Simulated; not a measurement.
# Geometry relaxation of ZrCu5 (part 1 of 2)

The run: geometry relaxation of ZrCu5 (F-43m, 6 atoms in the cell). Method and program: DFT PBEsol, scalar-relativistic, plane waves, PAW, no spin polarisation.

The structure derives from an entry of the Crystallography Open Database. Figures and captions count atoms from 1; the log counts them from 0 in places.

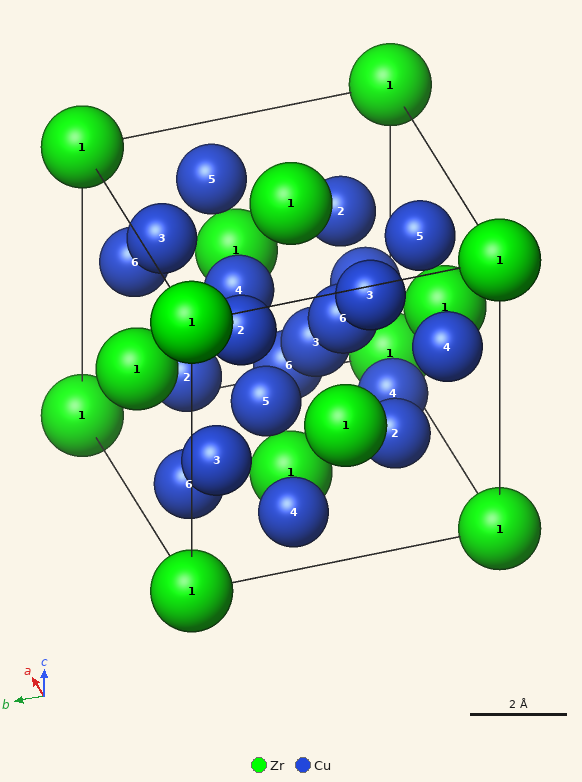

Fig. 1: The starting structure (spheres-only view of the cell 4 times as large as that of the calculation, set on its symmetry axes, seen at an oblique angle; atoms are numbered from 1 in the order of the input). An atom can appear more than once, as a periodic image.

**Results in brief**

- outcome: converged
- space group (tolerance 0.01 Å): F-43m (216)
- electrons treated: 107
- free energy: −37073.3533 eV
- Fermi energy: 17.025 eV
- gap on the k-point mesh: none (metallic)
- pressure: 0.04 GPa
- final volume: 78.19 Å³
- largest force (length of the vector) at the end: 0.007 eV/Å
- final cell: a = 4.800 Å, b = 4.800 Å, c = 4.800 Å, α = 60.00°, β = 60.00°, γ = 60.00°
- hardware: 1 thread of AMD EPYC (Zen 5), 16 GiB of memory available, shared host
- wall time: 42 s
- peak memory: 0.52 GiB

**Input file**
```yaml
crystal:
  lattice:
    - [0.0, 3.435, 3.435]
    - [3.435, 0.0, 3.435]
    - [3.435, 3.435, 0.0]
  atoms:
    - { symbol: Zr, position: [0.0, 0.0, 0.0] }
    - { symbol: Cu, position: [0.75, 0.75, 0.75] }
    - { symbol: Cu, position: [0.375, 0.875, 0.375] }
    - { symbol: Cu, position: [0.375, 0.375, 0.875] }
    - { symbol: Cu, position: [0.375, 0.375, 0.375] }
    - { symbol: Cu, position: [0.875, 0.375, 0.375] }
basis:
  ecutwfc: 420
kpoints:
  mp_grid: { grid: [10, 10, 10] }
hamiltonian:
  xc: pbesol
scf:
  occupations: { method: gaussian, width: 0.1 }
output:
  forces: true
  stress: true
  eigenvalues: true
  write_density: true
  write_potential: true
  elf: true
  volumetric_format: npy
relax:
  adjacent_minimum: "off"
  f_tol: 0.005
  max_steps: 80
  cell: { stress_tol: 0.05 }
```

Command:
```bash
dft run input.yaml --threads 1 --pin off --max-ram 2560MiB --backend cpu --events-out ev --progress --plain --runs-dir out
```

**What the program printed**
```
Engine: dft, x86_64-unknown-linux-gnu
Pseudopotentials: kind: paw
Pseudopotential: Zr, paw, valence charge 12, recommended cutoff 420 eV (normal), Zr.paw
Pseudopotential: Cu, paw, valence charge 19, recommended cutoff 420 eV (normal), Cu.paw
Functional definition: PBEsol
  exchange = pbesol_x
  correlation = pbesol_c
Crystal: 6 atoms, lattice volume = 81.061 Å³
Basis set: ecut = 420 eV, 1591 PW (Γ), exchange–correlation on 72×72×72 points (8 copies of the dense FFT grid, shifted against one another)
Bands: 65, of which v1, the nominal top of the filled ones, is band 54 counted from 1 (53 counted from 0)
Symmetry: 24 space group operations
Space group: F-43m (ITA 216), of the structure as read, at distance tolerance 4.3e-5 Å
k-points: 47 of 1000 (time reversal used)
Non-local potential: Zr, projectors of the file, l = 0: 3, l = 1: 2, l = 2: 2, l = 3: 2
Non-local potential: Cu, projectors of the file, l = 0: 3, l = 1: 2, l = 2: 3, l = 3: 1
PAW form: soft (Blöchl's): semilocal exchange-correlation on the pseudo side does not see the compensation charge
PAW frozen core: Zr, regenerated for the run's functional, and the local potential with it (the file was generated under x = pbe(κ = 0.804, μ = 0.2195149727645171), c = pbe(β = 0.06672455060314922))
PAW frozen core: Cu, regenerated for the run's functional, and the local potential with it (the file was generated under x = pbe(κ = 0.804, μ = 0.2195149727645171), c = pbe(β = 0.06672455060314922))
PAW one-centre angular grid: Zr, 590 points (default); XC on 64 Gauss nodes
PAW one-centre angular grid: Cu, 590 points (default); XC on 64 Gauss nodes
Initial density: superposition of atomic densities (neutral atoms: chi_scale 0, normalization atom), corrected by the library's trained network
Initial wavefunctions: pseudopotential atomic-orbital guess
Functional: x = pbesol(κ = 0.804, μ = 0.12345679012345678), c = pbesol(β = 0.046)
SCF iter   1: F=—  HF=-37073.324201 eV  |F-HF|=—  |Δ(HF+E_count)|=         —  Δρ=1.61e-2  dr2=1.08e-1  ethr=1.77e-3  ⟨swp⟩=5.4  Hψ=9239  notcnv=0  defer=62
preconditioner: auto → Kerker (q_TF=auto, 2.858 Å⁻¹)  [metal: Δε(μ)=0.024 eV  Ē_g=10.108 eV  σ=0.100 eV  W_gap=0.14  n_scr=26 (ndim 8)  ℏωp=33.3 eV  f_vac=0.000  D(μ)=3.59/eV (n_scr^D=26)]
SCF iter   2: F=—  HF=-37073.302264 eV  |F-HF|=—  |Δ(HF+E_count)|=   2.19e-2  Δρ=1.71e-3  dr2=2.29e-3  ethr=1.01e-4  ⟨swp⟩=2.0  Hψ=5105  notcnv=0  defer=255
SCF iter   3: F=—  HF=-37073.301159 eV  |F-HF|=—  |Δ(HF+E_count)|=   1.10e-3  Δρ=1.73e-3  dr2=1.64e-3  ethr=2.14e-6  ⟨swp⟩=2.1  Hψ=4708  notcnv=0  defer=255
SCF iter   4: F=—  HF=-37073.300648 eV  |F-HF|=—  |Δ(HF+E_count)|=   5.11e-4  Δρ=6.32e-4  dr2=2.60e-4  ethr=1.53e-6  ⟨swp⟩=2.3  Hψ=4017  notcnv=0  defer=255
SCF iter   5: F=—  HF=-37073.300583 eV  |F-HF|=—  |Δ(HF+E_count)|=   6.52e-5  Δρ=2.34e-4  dr2=3.96e-5  ethr=2.43e-7  ⟨swp⟩=2.0  Hψ=4107  notcnv=0  defer=255
SCF iter   6: F=—  HF=-37073.300629 eV  |F-HF|=—  |Δ(HF+E_count)|=   4.57e-5  Δρ=5.40e-5  dr2=3.69e-6  ethr=3.70e-8  ⟨swp⟩=2.0  Hψ=4491  notcnv=0  defer=255
SCF iter   7: F=—  HF=-37073.300629 eV  |F-HF|=—  |Δ(HF+E_count)|=   3.26e-7  Δρ=1.09e-5  dr2=1.02e-7  ethr=3.45e-9  ⟨swp⟩=2.6  Hψ=4165  notcnv=0  defer=255
SCF iter   8: F=-37073.300629 eV  HF=-37073.300629 eV  |F-HF|=2.45e-9  |Δ(HF+E_count)|=   7.51e-9  Δρ=3.12e-6  dr2=6.41e-9  ethr=9.35e-11  ⟨swp⟩=11.1  Hψ=19574  notcnv=0
SCF 1 converged in 8 iterations: F = -37073.300629 eV  dr2 = 6.41e-9
  greatest PAW one-centre occupation: 1.000 electrons in one spin orbital (limit 2), on the Cu atom at site 1 (counted from 0), in its partial waves of l = 0
relax step   1: F+E_penalty+E_count = -37073.30062933 eV  Δ(F+E_penalty+E_count) = +0.000e0 eV  max|allowed force component| = 1.421e-1 eV/Å  Δτ_max = 0.0000 Å  P = -5.201 GPa  Ω = 81.061 Å³  (8 SCF iters, dr2 threshold 1.00e-7 eV, accepted)
Crystal: 6 atoms, lattice volume = 78.773 Å³
Basis set: ecut = 420 eV, 1471 PW (Γ), exchange–correlation on 72×72×72 points (8 copies of the dense FFT grid, shifted against one another)
Initial density: handed on by an earlier stage of this run
Initial wavefunctions: those handed on with the density
iter 1 solved again at ethr=1.68e-4 eV; its pass at ethr=3.10e-3 eV (dr2=1.80e-1 eV) is discarded
SCF iter   1: F=—  HF=-37073.377500 eV  |F-HF|=—  |Δ(HF+E_count)|=         —  Δρ=1.62e-2  dr2=1.80e-1  ethr=1.68e-4  ⟨swp⟩=1.9  Hψ=12072  notcnv=0
preconditioner: auto → Kerker (q_TF=auto, 2.871 Å⁻¹)  [metal: Δε(μ)=0.033 eV  Ē_g=10.272 eV  σ=0.100 eV  W_gap=0.18  n_scr=26 (ndim 8)  ℏωp=33.7 eV  f_vac=0.000  D(μ)=3.97/eV (n_scr^D=26)]
SCF iter   2: F=—  HF=-37073.355934 eV  |F-HF|=—  |Δ(HF+E_count)|=   2.16e-2  Δρ=3.85e-3  dr2=2.05e-2  ethr=1.68e-4  ⟨swp⟩=3.0  Hψ=4683  notcnv=0
SCF iter   3: F=—  HF=-37073.351660 eV  |F-HF|=—  |Δ(HF+E_count)|=   4.27e-3  Δρ=2.53e-3  dr2=7.93e-3  ethr=1.92e-5  ⟨swp⟩=1.0  Hψ=3055  notcnv=0
SCF iter   4: F=—  HF=-37073.350714 eV  |F-HF|=—  |Δ(HF+E_count)|=   9.46e-4  Δρ=5.44e-4  dr2=3.06e-4  ethr=7.41e-6  ⟨swp⟩=1.1  Hψ=3060  notcnv=0
SCF iter   5: F=—  HF=-37073.350768 eV  |F-HF|=—  |Δ(HF+E_count)|=   5.38e-5  Δρ=2.31e-4  dr2=3.80e-5  ethr=2.86e-7  ⟨swp⟩=2.0  Hψ=4217  notcnv=0
SCF iter   6: F=—  HF=-37073.350769 eV  |F-HF|=—  |Δ(HF+E_count)|=   1.22e-6  Δρ=1.05e-4  dr2=7.16e-6  ethr=3.55e-8  ⟨swp⟩=2.0  Hψ=4689  notcnv=0
SCF iter   7: F=-37073.350769 eV  HF=-37073.350769 eV  |F-HF|=1.97e-7  |Δ(HF+E_count)|=   1.42e-7  Δρ=1.66e-5  dr2=2.61e-7  ethr=5.61e-10  ⟨swp⟩=7.3  Hψ=21196  notcnv=0
SCF 2 converged in 7 iterations: F = -37073.350769 eV  dr2 = 2.61e-7
relax step   2: F+E_penalty+E_count = -37073.35076889 eV  Δ(F+E_penalty+E_count) = -5.014e-2 eV  max|allowed force component| = 9.416e-2 eV/Å  Δτ_max = 0.0038 Å  P = -1.111 GPa  Ω = 78.773 Å³  energy of the carried Pulay correction = +1.147e-3 eV  (7 SCF iters, dr2 threshold 6.00e-7 eV, accepted)
Crystal: 6 atoms, lattice volume = 78.136 Å³
iter 1 solved again at ethr=1.34e-5 eV; its pass at ethr=3.10e-3 eV (dr2=1.43e-2 eV) is discarded
SCF iter   1: F=—  HF=-37073.356956 eV  |F-HF|=—  |Δ(HF+E_count)|=         —  Δρ=4.59e-3  dr2=1.39e-2  ethr=1.34e-5  ⟨swp⟩=1.0  Hψ=9384  notcnv=0
preconditioner: auto → Kerker (q_TF=auto, 2.875 Å⁻¹)  [metal: Δε(μ)=0.031 eV  Ē_g=10.392 eV  σ=0.100 eV  W_gap=0.17  n_scr=26 (ndim 8)  ℏωp=33.9 eV  f_vac=0.000  D(μ)=3.71/eV (n_scr^D=26)]
SCF iter   2: F=—  HF=-37073.355167 eV  |F-HF|=—  |Δ(HF+E_count)|=   1.79e-3  Δρ=1.18e-3  dr2=1.60e-3  ethr=1.30e-5  ⟨swp⟩=1.6  Hψ=3745  notcnv=0
SCF iter   3: F=—  HF=-37073.354810 eV  |F-HF|=—  |Δ(HF+E_count)|=   3.57e-4  Δρ=7.10e-4  dr2=5.68e-4  ethr=1.50e-6  ⟨swp⟩=1.1  Hψ=3142  notcnv=0
SCF iter   4: F=—  HF=-37073.354720 eV  |F-HF|=—  |Δ(HF+E_count)|=   9.01e-5  Δρ=1.68e-4  dr2=2.22e-5  ethr=5.30e-7  ⟨swp⟩=1.8  Hψ=4120  notcnv=0
SCF iter   5: F=—  HF=-37073.354727 eV  |F-HF|=—  |Δ(HF+E_count)|=   6.98e-6  Δρ=6.42e-5  dr2=2.99e-6  ethr=2.07e-8  ⟨swp⟩=2.0  Hψ=4315  notcnv=0
SCF iter   6: F=—  HF=-37073.354727 eV  |F-HF|=—  |Δ(HF+E_count)|=   2.87e-7  Δρ=3.52e-5  dr2=6.77e-7  ethr=5.61e-10  ⟨swp⟩=9.1  Hψ=25128  notcnv=0
SCF iter   7: F=-37073.354727 eV  HF=-37073.354727 eV  |F-HF|=3.30e-8  |Δ(HF+E_count)|=   1.04e-7  Δρ=6.27e-6  dr2=3.47e-8  ethr=5.61e-10  ⟨swp⟩=8.9  Hψ=20632  notcnv=0
SCF 3 converged in 7 iterations: F = -37073.354727 eV  dr2 = 3.47e-8
relax step   3: F+E_penalty+E_count = -37073.35472728 eV  Δ(F+E_penalty+E_count) = -3.958e-3 eV  max|allowed force component| = 2.173e-2 eV/Å  Δτ_max = 0.0043 Å  P = +0.151 GPa  Ω = 78.136 Å³  energy of the carried Pulay correction = +1.472e-3 eV  (7 SCF iters, dr2 threshold 6.00e-7 eV, accepted)
Crystal: 6 atoms, lattice volume = 78.195 Å³
iter 1 solved again at ethr=1.50e-7 eV; its pass at ethr=3.10e-3 eV (dr2=1.60e-4 eV) is discarded
SCF iter   1: F=—  HF=-37073.354832 eV  |F-HF|=—  |Δ(HF+E_count)|=         —  Δρ=4.98e-4  dr2=1.56e-4  ethr=1.50e-7  ⟨swp⟩=1.9  Hψ=9041  notcnv=0
preconditioner: auto → Kerker (q_TF=auto, 2.875 Å⁻¹)  [metal: Δε(μ)=0.028 eV  Ē_g=10.413 eV  σ=0.100 eV  W_gap=0.16  n_scr=26 (ndim 8)  ℏωp=33.9 eV  f_vac=0.000  D(μ)=3.60/eV (n_scr^D=26)]
SCF iter   2: F=—  HF=-37073.354815 eV  |F-HF|=—  |Δ(HF+E_count)|=   1.70e-5  Δρ=1.65e-4  dr2=2.25e-5  ethr=1.46e-7  ⟨swp⟩=1.0  Hψ=3055  notcnv=0
SCF iter   3: F=—  HF=-37073.354819 eV  |F-HF|=—  |Δ(HF+E_count)|=   4.58e-6  Δρ=8.70e-5  dr2=7.60e-6  ethr=2.10e-8  ⟨swp⟩=2.0  Hψ=5090  notcnv=0
SCF iter   4: F=—  HF=-37073.354818 eV  |F-HF|=—  |Δ(HF+E_count)|=   9.04e-7  Δρ=2.02e-5  dr2=3.55e-7  ethr=7.10e-9  ⟨swp⟩=1.5  Hψ=3703  notcnv=0
iter 5 did not close the SCF: its close was put off for the readings that it lacked (scf_convergence_deferred on its scf_iter line)
SCF iter   5: F=-37073.354818 eV  HF=-37073.354818 eV  |F-HF|=4.61e-9  |Δ(HF+E_count)|=   1.69e-8  Δρ=4.89e-6  dr2=1.80e-8  ethr=3.32e-10  ⟨swp⟩=2.3  Hψ=4748  notcnv=0
SCF iter   6: F=-37073.354818 eV  HF=-37073.354818 eV  |F-HF|=7.62e-9  |Δ(HF+E_count)|=   8.84e-9  Δρ=3.08e-6  dr2=6.01e-9  ethr=1.69e-11  ⟨swp⟩=5.3  Hψ=18183  notcnv=0
SCF 4 converged in 6 iterations: F = -37073.354818 eV  dr2 = 6.01e-9
relax step   4: F+E_penalty+E_count = -37073.35481839 eV  Δ(F+E_penalty+E_count) = -9.111e-5 eV  max|allowed force component| = 3.828e-3 eV/Å  Δτ_max = 0.0010 Å  P = +0.029 GPa  Ω = 78.195 Å³  energy of the carried Pulay correction = +1.442e-3 eV  (6 SCF iters, dr2 threshold 5.67e-8 eV, accepted)
Initial wavefunctions: pseudopotential atomic-orbital guess (no wavefunctions were taken with the density)
iter 1 solved again at ethr=3.27e-9 eV; its pass at ethr=3.10e-3 eV (dr2=3.49e-6 eV) is discarded
SCF iter   1: F=—  HF=-37073.353270 eV  |F-HF|=—  |Δ(HF+E_count)|=         —  Δρ=8.09e-5  dr2=6.20e-7  ethr=3.27e-9  ⟨swp⟩=4.0  Hψ=20566  notcnv=0
preconditioner: auto → Kerker (q_TF=auto, 2.875 Å⁻¹)  [metal: Δε(μ)=0.029 eV  Ē_g=10.411 eV  σ=0.100 eV  W_gap=0.16  n_scr=26 (ndim 8)  ℏωp=33.9 eV  f_vac=0.000  D(μ)=3.61/eV (n_scr^D=26)]
SCF iter   2: F=—  HF=-37073.353270 eV  |F-HF|=—  |Δ(HF+E_count)|=   1.51e-7  Δρ=5.52e-5  dr2=1.17e-6  ethr=5.79e-10  ⟨swp⟩=2.0  Hψ=5496  notcnv=0
SCF iter   3: F=—  HF=-37073.353270 eV  |F-HF|=—  |Δ(HF+E_count)|=  6.33e-10  Δρ=2.02e-5  dr2=1.46e-7  ethr=5.79e-10  ⟨swp⟩=1.0  Hψ=3055  notcnv=0
SCF iter   4: F=—  HF=-37073.353270 eV  |F-HF|=—  |Δ(HF+E_count)|=   3.51e-8  Δρ=5.39e-6  dr2=9.44e-9  ethr=1.36e-10  ⟨swp⟩=2.0  Hψ=4359  notcnv=0
SCF iter   5: F=—  HF=-37073.353270 eV  |F-HF|=—  |Δ(HF+E_count)|=  6.11e-10  Δρ=1.54e-6  dr2=7.24e-10  ethr=8.83e-12  ⟨swp⟩=2.1  Hψ=4315  notcnv=0
SCF iter   6: F=—  HF=-37073.353270 eV  |F-HF|=—  |Δ(HF+E_count)|=  7.28e-11  Δρ=1.02e-6  dr2=5.42e-10  ethr=1.00e-12  ⟨swp⟩=2.0  Hψ=5341  notcnv=0
SCF iter   7: F=-37073.353270 eV  HF=-37073.353270 eV  |F-HF|=0.00e0  |Δ(HF+E_count)|=  1.16e-10  Δρ=1.36e-7  dr2=2.37e-11  ethr=1.00e-12  ⟨swp⟩=4.4  Hψ=14487  notcnv=0
SCF 5 converged in 7 iterations: F = -37073.353270 eV  dr2 = 2.37e-11
relax step   5: F+E_penalty+E_count = -37073.35327002 eV  Δ(F+E_penalty+E_count) = +1.548e-3 eV  max|allowed force component| = 3.867e-3 eV/Å  Δτ_max = 0.0000 Å  P = +0.042 GPa  Ω = 78.195 Å³  stress off target by 4.22e-2 GPa  SCF on the basis re-selected at this cell (its energy is not comparable with the rows above)  (7 SCF iters)
```

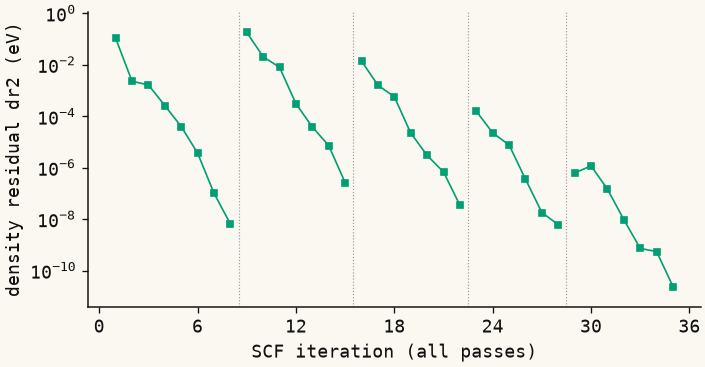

Fig. 2: Convergence of the self-consistent field: density residual dr2 against the SCF iteration. The dotted lines part the SCF passes of the relaxation: geometry steps, rejected trials and re-solves on a re-selected basis. The 5 passes take 6 to 8 iterations each, 35 in all.

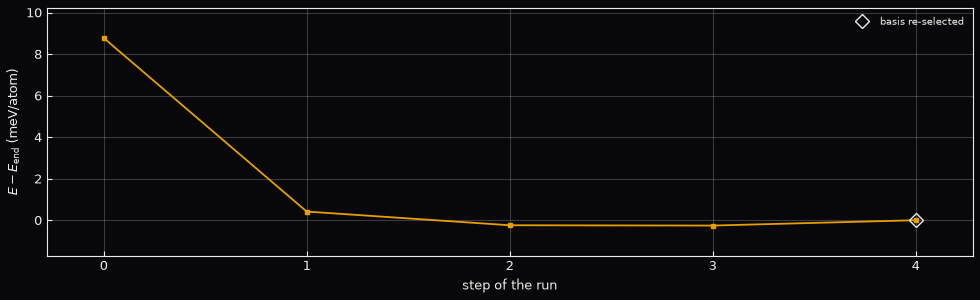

Fig. 3: Progress of the relaxation, step by step (the first geometry is step 0 here and step 1 in the log).
